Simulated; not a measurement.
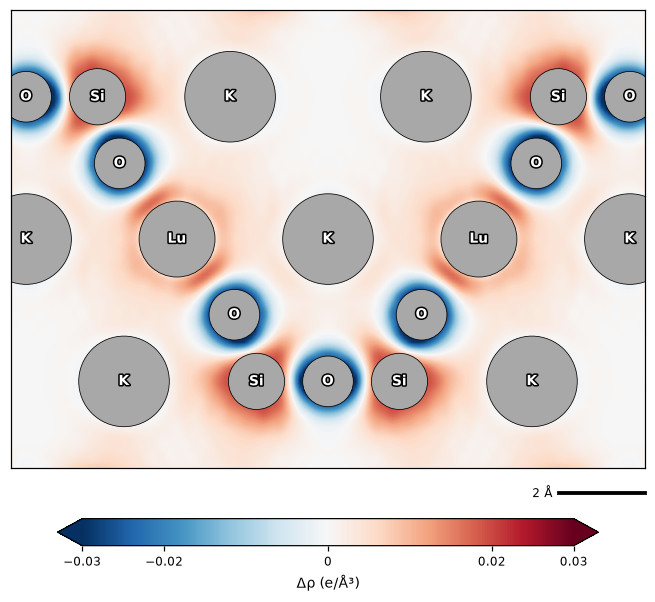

K$_{3}$LuSi$_{2}$O$_{7}$. Difference of the valence pseudo-densities of two functionals at the same geometry, on the (110) plane of the calculation cell: one of PBEsol and r2SCAN less the other.

Space group P6₃/mmc.

Both computed with an electronic-structure code (plane waves, PAW), on the same k-point mesh. Grey discs cover the atomic cores.

```yaml
crystal:
  lattice:
    - [5.71505, 0.00000, 0.00000]
    - [-2.85753, 4.94938, 0.00000]
    - [0.00000, 0.00000, 13.99744]
  atoms:
    - { symbol: K, position: [0.00000, 0.00000, 0.25000] }
    - { symbol: K, position: [0.00000, 0.00000, 0.75000] }
    - { symbol: K, position: [0.33333, 0.66667, 0.08784] }
    - { symbol: K, position: [0.66667, 0.33333, 0.58784] }
    - { symbol: K, position: [0.33333, 0.66667, 0.41216] }
    - { symbol: K, position: [0.66667, 0.33333, 0.91216] }
    - { symbol: Lu, position: [0.00000, 0.00000, 0.00000] }
    - { symbol: Lu, position: [0.00000, 0.00000, 0.50000] }
    - { symbol: Si, position: [0.66667, 0.33333, 0.13161] }
    - { symbol: Si, position: [0.33333, 0.66667, 0.63161] }
    - { symbol: Si, position: [0.66667, 0.33333, 0.36839] }
    - { symbol: Si, position: [0.33333, 0.66667, 0.86839] }
    - { symbol: O, position: [0.35436, 0.17718, 0.09499] }
    - { symbol: O, position: [0.17718, 0.35436, 0.59499] }
    - { symbol: O, position: [0.82282, 0.17718, 0.09499] }
    - { symbol: O, position: [0.64564, 0.82282, 0.59499] }
    - { symbol: O, position: [0.82282, 0.64564, 0.09499] }
    - { symbol: O, position: [0.17718, 0.82282, 0.59499] }
    - { symbol: O, position: [0.82282, 0.64564, 0.40501] }
    - { symbol: O, position: [0.64564, 0.82282, 0.90501] }
    - { symbol: O, position: [0.82282, 0.17718, 0.40501] }
    - { symbol: O, position: [0.17718, 0.35436, 0.90501] }
    - { symbol: O, position: [0.35436, 0.17718, 0.40501] }
    - { symbol: O, position: [0.17718, 0.82282, 0.90501] }
    - { symbol: O, position: [0.66667, 0.33333, 0.25000] }
    - { symbol: O, position: [0.33333, 0.66667, 0.75000] }
```

Q: Which was subtracted from which, and what does the map show?

A: It is PBEsol less r2SCAN. Against r2SCAN, PBEsol gives more density around Lu (+0.010 e/Å³ on average at 1.2 Å from the nucleus), more density around Si (+0.005 e/Å³ on average at 0.9 Å from the nucleus), less density around O (−0.016 e/Å³ on average at 0.7 Å from the nucleus) and a change of −0.014 e/Å³ at the midpoint of Si–O, +0.016 e/Å³ at the midpoint of Lu–O and +0.004 e/Å³ at the midpoint of K–O.

Wall times with 26 atoms in the input: PBEsol single point, 89 s; r2SCAN single point, 2.3 min. They ran on 8 threads of Arm Neoverse V1. Launch command: `dft run input.yaml --threads 8 --pin off --max-ram 22528MiB --backend cpu --events-out ev --progress --plain --runs-dir out`. This isn't a like-for-like benchmark. The hosts were shared, and the program was a development build.
